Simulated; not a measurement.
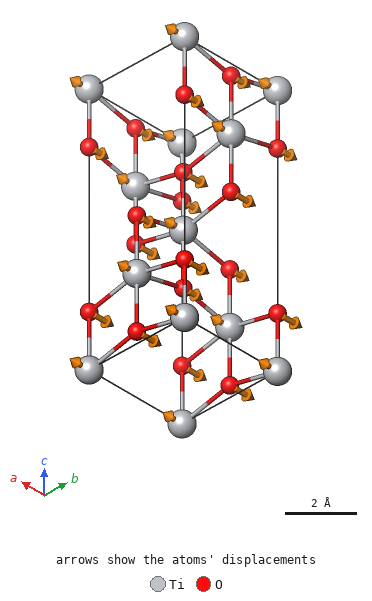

One vibrational mode of a crystal of TiO₂ at the zone centre. The orange arrows give the relative displacements of the atoms. A ball-and-stick model of the conventional cell (2 times the calculation's cell), seen from a free direction. Lengths and directions refer to the drawn axes.

All numbers below come from an electronic-structure code, DFT PBE, scalar-relativistic, plane waves, PAW.

The input:
```yaml
crystal:
  lattice:
    - [-1.8994233971, 1.8994233971, 4.8502125268]
    - [1.8994233971, -1.8994233971, 4.8502125268]
    - [1.8994233971, 1.8994233971, -4.8502125268]
  atoms:
    - { symbol: Ti, position: [0.0, 0.0, 0.0] }
    - { symbol: Ti, position: [0.75, 0.25, 0.5] }
    - { symbol: O, position: [0.2064568314, 0.2064568314, 0.0] }
    - { symbol: O, position: [0.9564568314, 0.4564568314, 0.5] }
    - { symbol: O, position: [0.5435431686, 0.0435431686, 0.5] }
    - { symbol: O, position: [0.7935431686, 0.7935431686, 0.0] }
basis:
  ecutwfc: 420
kpoints:
  mp_grid: { grid: [10, 10, 10] }
hamiltonian:
  xc: pbe
scf:
  occupations: { method: fixed }
output:
  eigenvalues: true
phonons:
  method: dfpt
  dielectric: true
  rigid_motions: translations
  eigenvectors: true
```

Launched with:
```bash
dft run input.yaml --threads 1 --pin off --max-ram 2560MiB --backend cpu --events-out ev --progress --plain --runs-dir out
```

Frequencies are those without the non-analytic (LO–TO) term.

Give the symmetry, activity and frequency of this mode.

Answer. This is the E_u mode (doubly degenerate; one member of the set is drawn) at 207 cm⁻¹, optical level 3 of 10, counted from below, infrared-active by symmetry. All motion is along a; it stretches short O–Ti bonds (1.95 Å); the kinetic energy is shared as O 60 %, Ti 40 %. Its infrared intensity is 180 (D/Å)²/amu for the set.
